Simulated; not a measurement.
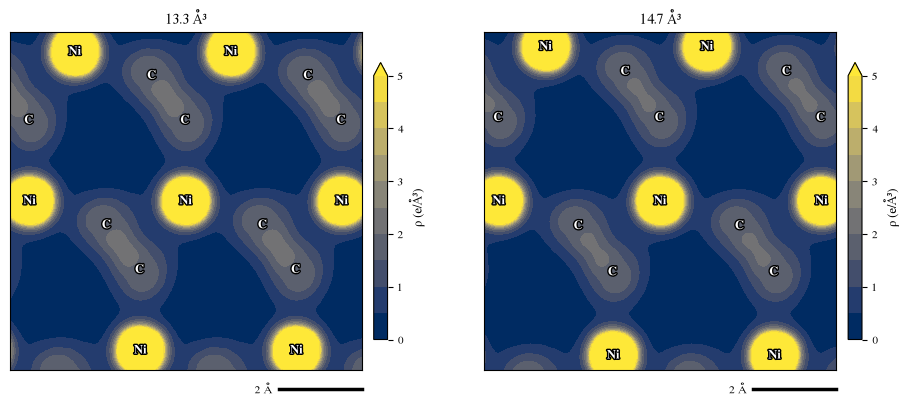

LaNiC2. The valence pseudo-density of cells scaled evenly to different volumes (given per atom above each panel), on the (100) plane of each (indices in the axes of the cell below), at one length scale and on one colour scale.

A structure from a database of computed crystals, not necessarily the ambient phase; the program warned that a starting moment wasn't kept.

Level of theory: Kohn-Sham DFT of a periodic cell, PBEsol, spin-orbit coupling, built-in PAW.

The density is the valence pseudo-density of a PAW calculation; it isn't the true density close to the nuclei.

The largest cell:

```xyz
4
Lattice="4.0752 0.0000 0.0000 0.0000 2.3139 3.1197 0.0000 -2.3139 3.1197" Properties=species:S:1:pos:R:3 pbc="T T T"
La    0.0000    0.0000    0.0034
Ni    2.0376    0.0000    3.8159
C     2.0376   -0.6925    1.8808
C     2.0376    0.6925    1.8808
```

| volume (Å³/atom) | C–C contact in the plane (Å) | ρ at its midpoint (e/Å³) | pressure (GPa) | 
| --- | --- | --- | --- |
| 13.32 | 1.340 | 2.267 | 3.1 | 
| 13.60 | 1.349 | ? | ? | 
| 14.71 | 1.385 | 2.073 | −11.5 | 

Estimate the missing row, and compare with the calculation.

Answer. Over the known rows ln ρ falls by 1.99 per Å of C–C distance (the line through the two), which gives 2.227 e/Å³ at 1.349 Å; the calculation gives 2.227 e/Å³. For the pressure, a straight line in volume between the neighbouring rows gives 0.2 GPa; the calculation gives −0.4, lower because pressure rises ever faster on compression.

Run times: 3 timed runs behind this (PBEsol single point with spin-orbit coupling; inputs of 4 atoms) took 65 to 74 s of wall time each, on 2 threads of AMD EPYC 7B13 (Zen 3). Launch command: `dft run input.yaml --threads 2 --pin off --max-ram 5120MiB --backend cpu --events-out ev --progress --plain --runs-dir out`. The hosts were shared with other jobs. The program was a development build.
